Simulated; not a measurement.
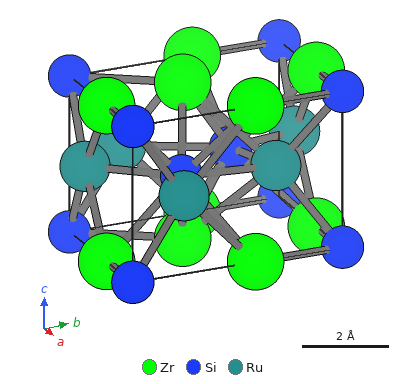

This ball-and-stick model is shown slightly off an axis. The outline marks the conventional unit cell. Cell: a = 6.70 Å, b = 6.70 Å, c = 3.71 Å, α = 90.00°, β = 90.00°, γ = 120.00°.

Starting structure: a structure as deposited in the Crystallography Open Database. Earlier steps of the study may have refined or changed the cell and positions. An electronic-structure calculation with the program was run on it.

Question: What is this?

Answer: Its composition is ZrSiRu. Space group: P-62m (No. 189). Lattice: primitive hexagonal. It has 9 atoms to the cell (3 Zr, 3 Si, 3 Ru).

Method used: DFT PBE, scalar-relativistic, plane waves, PAW. It ran with E_cut = 420 eV, a 6×6×10 mesh of k-points, Gaussian smearing of 0.1 eV, no spin polarisation.

Question: What does the calculation say: metal or gapped?

Answer: No gap: in this calculation bands cross the Fermi level.

Question: Give the Bader charge of each element.

Answer: Zr +1.52 e; Si -0.97 to +0.05 e; Ru -0.89 e.

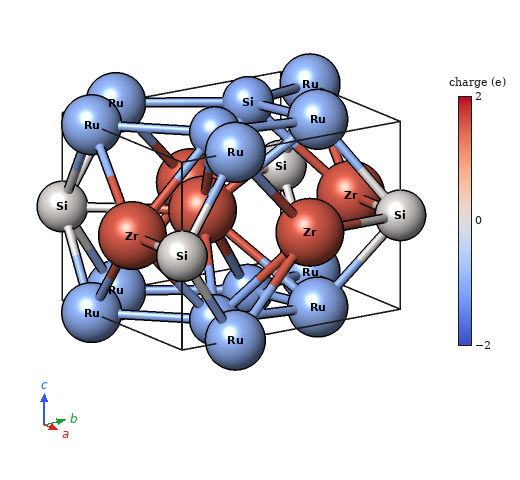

The atoms coloured by those charges. The run's cell of 9 atoms is drawn, so axes and origin can differ from the first picture.

Question: Does the calculation find this structure at rest?

Answer: Yes. All forces vanish to within 0.01 eV/Å. The pressure is 0.0 GPa, close to zero.

Timing: a run of the PBE single point behind this (9 atoms in its input) took 4.7 min of wall time on one thread of Arm Neoverse V1, with a peak memory of 0.93 GiB. Command: `dft run input.yaml --threads 1 --pin off --max-ram 2560MiB --backend cpu --events-out ev --progress --plain --runs-dir out`. The host was shared with other jobs. The program was a development build.
